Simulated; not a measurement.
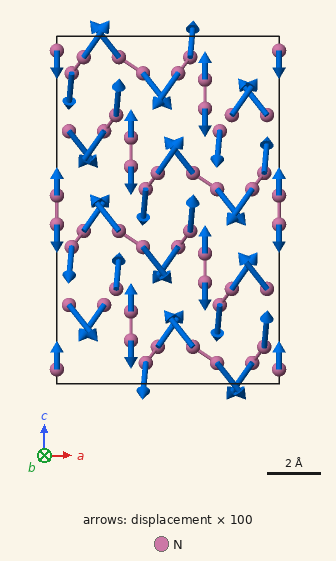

This is a relaxation of a crystal of N (built on the database structure type). The starting structure is drawn; blue arrows show the displacements (the part carried along by the change of the cell is left out), 100 times their true length.

Style: ball-and-stick. Shown: the conventional cell (3 times the calculation's cell), along the b axis. Lengths and directions refer to the drawn axes.

These are results of DFT, r2SCAN+rVV10, plane waves, PAW, not measurements. (plane-wave cutoff 500 eV; k-point mesh 4 × 4 × 4; occupations fermi dirac; smearing width 0.02 eV; no spin polarisation; cell and atoms relaxed; force threshold 0.005 eV/Å)

**What happened in the run?**

The largest moves relative to the cell, 0.018 Å, are those of N atoms. Cell: a = b 9.743 → 9.322 Å (−4.3 %), c 13.206 → 12.845 Å (−2.7 %). Volume −11.0 %. Near-neighbour distances that change, for instance: N–N 1.102 → 1.094 Å. The space group stays R-3c (No. 167). Over 9 accepted moves (17 points after the start) the energy falls by 75.0 meV per cell of the calculation. The largest force component goes from 1.2 to 0.0035 eV/Å. The pressure goes from −1.79 to 0.01 GPa. The line search rejected the trial steps at points 9, 10, 12, 13, 14, 15 of the run, counted from 0. At 2 points the geometry stayed and the basis and grid were re-selected for the new cell (energy shift of 16.0 meV per cell of the calculation at most each time). The run took 2.1 min on 1 × NVIDIA H100 80GB HBM3 with 2 threads of AMD EPYC 7R13 Processor (Zen 3) (shared host), peak memory 1.3 GiB.
